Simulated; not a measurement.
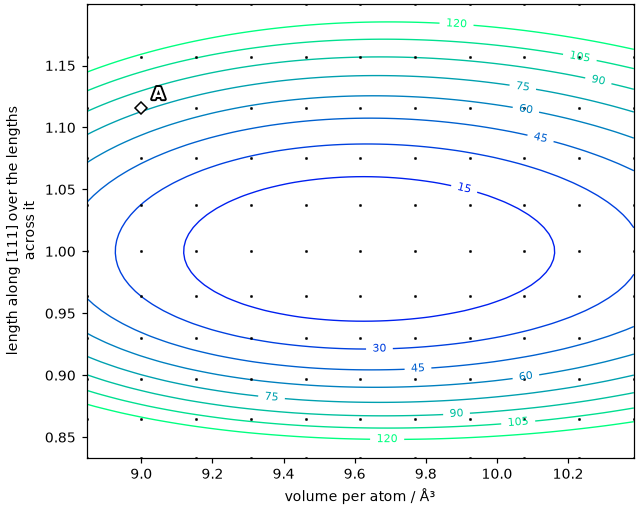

ZnO2 (Pa-3, No. 205; 12 atoms in the cell). The energy is mapped over volume and the cell's shape. The first coordinate is: volume per atom; the second: length along [111] over the lengths across it, relative to the cubic cell. Nothing is relaxed (fractional coordinates fixed). The grid has 11 × 11 points. Points are written as (first, second). All energies are given in meV/atom relative to the lowest grid point. The band gap closes in part of the range. Level of theory: DFT PBEsol, scalar-relativistic, plane waves, PAW. Settings: cutoff 520 eV, k-mesh 6×6×6, gaussian smearing 0.05 eV, no spin polarisation.

In the figure: contour lines labelled in meV/atom (none above 120), dots at the grid points, the point A. Between grid points the surface is interpolated.

Question: Which way does the force act at A, and how strong is it?

Answer: A, at (9.000 Å³, 1.115), is not a stationary point. The computed force is 85 meV/atom for each Å³ towards larger values of volume per atom and 860 meV/atom for each unit towards smaller values of the second coordinate.

PAW datasets: the set soft_1.

Cost: a run of the calculation behind this (12 atoms in its input) took 13 min of wall time on 4 threads of Arm Neoverse N1. The command was `dft run input.yaml --threads 4 --pin off --max-ram 8192MiB --backend cpu --events-out ev --progress --plain --runs-dir out`. The host was shared, so the time is rough. The program was a development build.
